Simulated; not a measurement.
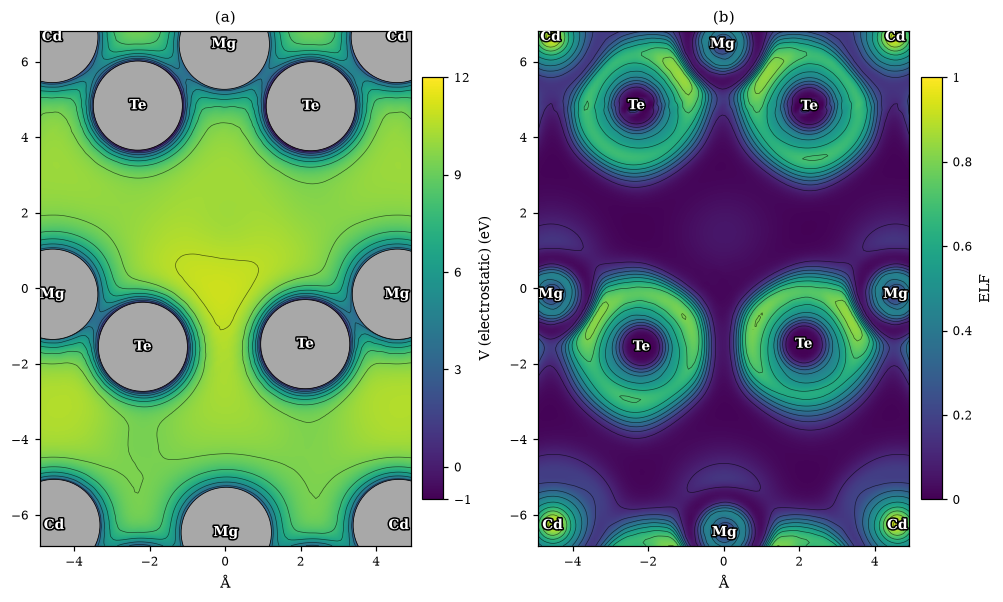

*Mg₄Cd₃Te₈ (cell charge −2, with a compensating background) (cell with a defect). (a) electrostatic potential (local pseudopotential plus Hartree) felt by an electron; (b) electron localisation function on the (101̄) plane of the calculation cell. Grey discs cover the atomic cores in the potential map.*

Theory: DFT PBEsol, scalar-relativistic, plane waves, PAW.

Question: Read the bonding off the picture.

Answer: Atoms in the plane: Mg, Cd and Te. Mg–Te (2.76 Å): the ELF peaks at about 0.85 in the valence shell of Te, 1.4 Å from its nucleus, and is about 0.85 at the midpoint. Mg–Te (2.81 Å): the ELF peaks at about 0.85 in the valence shell of Te, 1.4 Å from its nucleus, and is about 0.85 at the midpoint. Cd–Te (2.91 Å): the ELF peaks at about 0.65 in the valence shell of Te, 1.2 Å from its nucleus, and drops to about 0.15 between the two atoms. The features right at Cd lie inside the PAW spheres, where the map follows smoothed inner orbitals and isn't to be read closely. Outside the cores the potential energy rises away from the atoms and is highest about 2.5 Å from the nearest atoms; its zero is arbitrary.

Question: Does the calculation give a band gap?

Answer: It is gapped, with a Kohn–Sham gap of 1.2 eV at the computed k-points (the band edges may lie off the mesh, which would make the gap smaller).

The PBEsol relaxation behind this (15 atoms in its input) took 83 s of wall time on 4 threads of Arm Neoverse V1, with a peak memory of 1.8 GiB. Launch command: `dft run input.yaml --threads 4 --pin off --max-ram 9216MiB --backend cpu --events-out ev --progress --plain --runs-dir out`. The host was shared, so the time is rough. The program was a development build.
